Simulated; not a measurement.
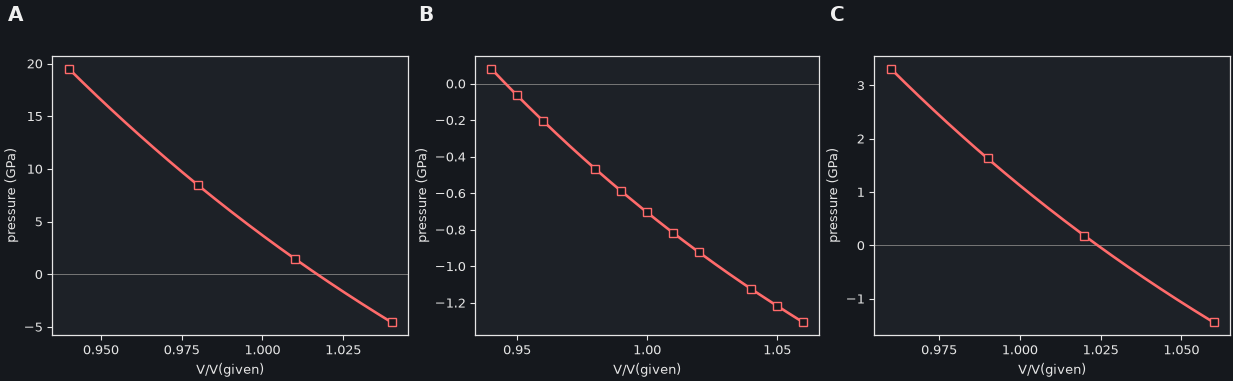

Each panel shows the pressure against V/V(given) for one of these solids: Li, Im-3m (No. 229), 21.4 Å³/atom; MgSe, P6_3mc (No. 186), 26.3 Å³/atom; SiC, P6_3mc (No. 186), 10.3 Å³/atom.

Method: periodic Kohn-Sham DFT of a crystal at fixed atoms, scaled to the stated factor times the given cell; pressure positive in compression, energy less spherical unpolarised free atoms. Level: PBE.

Q: Which panel belongs to which solid?

A: A is SiC (pressure from −4.6 GPa to 19.5 GPa); B is Li (pressure from −1.307 GPa to 0.083 GPa); C is MgSe (pressure from −1.443 GPa to 3.316 GPa).

For MgSe, limits of the calculation: the atomic fractions, and in a volume scan the shape, are frozen while scaling, which makes layered, chain and framework solids too stiff.

For SiC, limits of the calculation: the atomic fractions, and in a volume scan the shape, are frozen while scaling, which makes layered, chain and framework solids too stiff.

Timing: 19 timed runs behind this took 1.1 to 8.2 s of wall time each (median 1.2 s), on one thread of Intel Xeon Platinum 8488C (Sapphire Rapids). The hosts were shared, so the times are rough. The program was a development build.
